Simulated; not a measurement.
System: Be₃N₂, space group R3m (No. 160).

Starting cell:
```yaml
crystal:
  lattice:
    - [1.40245, 0.80970, 4.78727]
    - [-1.40245, 0.80970, 4.78727]
    - [0.00000, -1.61941, 4.78727]
  atoms:
    - { symbol: Be, position: [0.85846, 0.85846, 0.85846] }
    - { symbol: Be, position: [0.31789, 0.31789, 0.31789] }
    - { symbol: Be, position: [0.08885, 0.08885, 0.08885] }
    - { symbol: N, position: [0.20433, 0.20433, 0.20433] }
    - { symbol: N, position: [0.70856, 0.70856, 0.70856] }
```

Calculation: infrared-active and silent optical phonons at the zone centre of an insulator with atoms at rest in the given cell, intensity summed over the level, zero macroscopic field, imaginary frequencies are negative, field response on a mesh refined by the program; PAW. Level: PBEsol, no spin polarisation.

wave cutoff 420 eV; k mesh 9×9×9; occupations fixed; pressure 8 GPa.

What does the calculation give for the infrared spectrum of the zone-centre phonons?

The strongest infrared line is at 634.2 cm⁻¹, followed by 979.0 (80 % of it), 885.1 (66 % of it) and 505.0 (66 % of it).

```csv
frequency (cm⁻¹),degeneracy,infrared ((D/Å)²/amu)
360.2,2,0.424
416.1,1,16.4
505.0,2,22.5
634.2,2,34.1
730.8,1,7.64
885.1,1,22.7
963.5,1,1.62
979.0,2,27.4
```

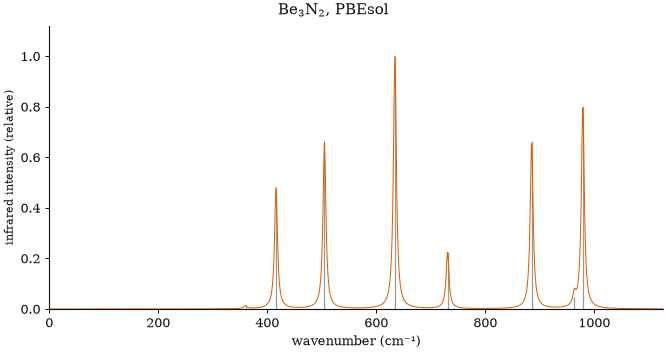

Lines are broadened by Lorentzians of 6.4 cm⁻¹ full width; the spectrum is scaled to its strongest line. These are zero-field (TO) frequencies; inactive modes don't show.

Keep in mind: odd k mesh can miss points on the zone edge.

The PBEsol phonon run behind this took 2.6 min of wall time on one thread (processor not recorded). The program was a development build.
